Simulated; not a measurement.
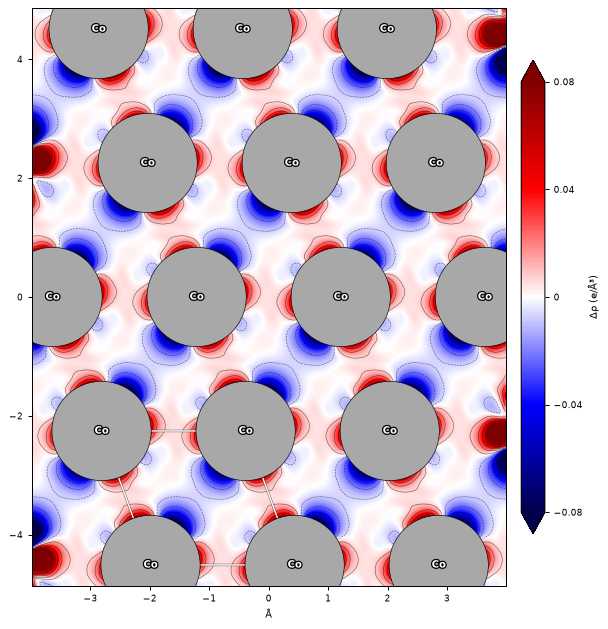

Co. Difference of the valence pseudo-densities of two functionals at the same geometry, on the (010) plane of the calculation cell: one of PBE0 and PBEsol less the other.

Space group P-1; a cell that goes back to a database of computed crystals (as listed there, or changed since), not necessarily the ambient phase; spin-polarised.

Both computed with an electronic-structure code (plane waves, PAW), on the same k-point mesh. Grey discs cover the atomic cores.

```
CELL_PARAMETERS angstrom
-1.41457 1.39291 1.39216
1.44298 -1.37513 1.40278
1.41127 1.37182 -1.37438
ATOMIC_POSITIONS crystal
Co 0.00000 0.00000 0.00000
```

**Which was subtracted from which, and what does the map show?**

It is PBE0 less PBEsol. Against PBEsol, PBE0 gives less density around Co (−0.006 e/Å³ on average at 1.0 Å from the nucleus) and a change of +0.005 e/Å³ at the midpoint of Co–Co and +0.005 e/Å³ at the midpoint of Co–Co.

Of two timed runs behind this, the shorter took 11 s of wall time and the longer 6.7 min, on 2 threads of Arm Neoverse V1. The hosts were shared, and the program was a development build.
